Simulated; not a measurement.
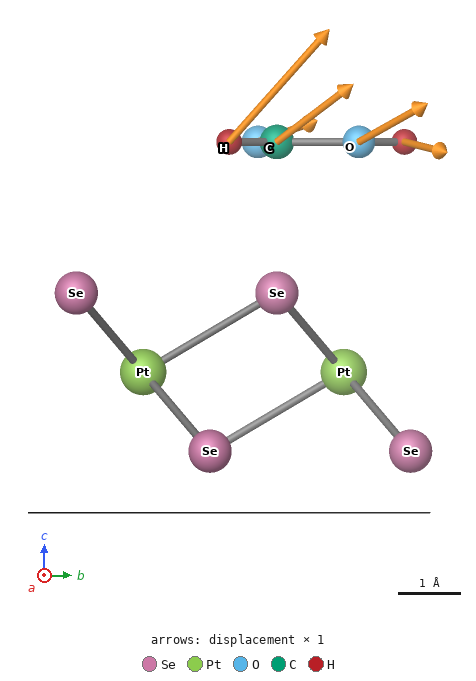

This is a constrained relaxation of a slab of composition H2Pt4CSe8O2 (cut from the P-3m1 phase). The starting structure is drawn; orange arrows show the displacements, at their true length.

The picture is a ball-and-stick view of the cell of the calculation, outlined in the plane, without the vacuum (origin shifted), seen along the a axis.

Case: 1 HCOOH a cell, flat, over a bridge Se-Se site. The slab is the (0 0 1) face of PtSe2 with HCOOH on it. 4 atoms are held fixed.

Computed with DFT PBE+D3(BJ), scalar-relativistic, plane waves, PAW.

The input:
```yaml
crystal:
  lattice:
    - [7.5434048785, 0.0, 0.0]
    - [-3.7717024393, 6.5327802559, 0.0]
    - [0.0, 0.0, 20.5608116858]
  atoms:
    - { symbol: Se, position: [0.3333333333, 0.1666666667, 0.3890896975] }
    - { symbol: Se, position: [0.3333333333, 0.6666666667, 0.3890896975] }
    - { symbol: Se, position: [0.8333333333, 0.1666666667, 0.3890896975] }
    - { symbol: Se, position: [0.8333333333, 0.6666666667, 0.3890896975] }
    - { symbol: Pt, position: [0.0, 0.0, 0.4517119034] }
    - { symbol: Pt, position: [0.0, 0.5, 0.4517119034] }
    - { symbol: Pt, position: [0.5, 0.0, 0.4517119034] }
    - { symbol: Pt, position: [0.5, 0.5, 0.4517119034] }
    - { symbol: Se, position: [0.1666666667, 0.3333333333, 0.5143366028] }
    - { symbol: Se, position: [0.1666666667, 0.8333333333, 0.5143366028] }
    - { symbol: Se, position: [0.6666666667, 0.3333333333, 0.5143366028] }
    - { symbol: Se, position: [0.6666666667, 0.8333333333, 0.5143366028] }
    - { symbol: O, position: [1.0701637369, 1.0377386082, 0.6339816848] }
    - { symbol: C, position: [0.9166666667, 0.8333333333, 0.6339816848] }
    - { symbol: O, position: [0.7312671746, 0.7861653292, 0.6339816848] }
    - { symbol: H, position: [1.0352577781, 1.1511318969, 0.6339816848] }
    - { symbol: H, position: [0.9567766164, 0.7143091752, 0.6339816848] }
basis:
  ecutwfc: 420
kpoints:
  mp_grid: { grid: [3, 3, 1] }
hamiltonian:
  xc: pbe
  dispersion: d3bj
scf:
  occupations: { method: gaussian, width: 0.1 }
output:
  forces: true
  eigenvalues: true
  write_density: true
  write_potential: true
  elf: true
  volumetric_format: npy
relax:
  adjacent_minimum: "off"
  f_tol: 0.04
  max_steps: 100
  constraints: [{ sites: [0, 1, 2, 3] }]
efield:
  axis: 3
  dipole_correction: true
  ramp_width: 0.04
```

Run as
```bash
dft run input.yaml --threads 4 --pin off --max-ram 10240MiB --backend cpu --events-out ev --progress --plain --runs-dir out
```

Question: Which element moves most?

Answer: Hydrogen: up to 2.52 Å, against 1.75 Å for carbon.

Question: What did the optimiser do to the structure, and how much energy did it gain?

Answer: After 26 accepted moves (31 points after the start) the energy has fallen by 0.877 eV per cell of the calculation. The largest force component goes from 4.5 to 0.037 eV/Å. The line search rejected the trial steps at points 10, 25, 27 of the run, counted from 0. 2 steps only repeated the SCF at the same geometry. The forces were under the threshold at step 22, but the run went on from there. The atom that moves furthest is H17 (2.52 Å at 43° to the normal (+c side)). By element the largest moves are H 2.52 Å, C 1.75 Å, O 1.56 Å, Se 0.02 Å, Pt 0.01 Å. The lattice vectors keep their values. Some distances before and after: Se12–O15 2.567 → 3.391 Å, C14–O15 1.259 → 1.211 Å, O13–C14 1.390 → 1.345 Å, C14–H17 1.081 → 1.107 Å. Among the angles between lasting bonds that change: C14–O13–H16 120.8° → 107.4°, O13–C14–H17 119.8° → 109.6°, O13–C14–O15 120.3° → 125.7°.

Limits of the set-up: the periodic images lie only 7.5 Å apart, so the values are limited by the cell's size.

Run time: the PBE+D3(BJ) relaxation behind this (17 atoms in its input) took 11 min of wall time on 4 threads of Intel Xeon Platinum 8259CL (Skylake/Cascade Lake), with a peak memory of 2.9 GiB. The host was shared, and the program was a development build.
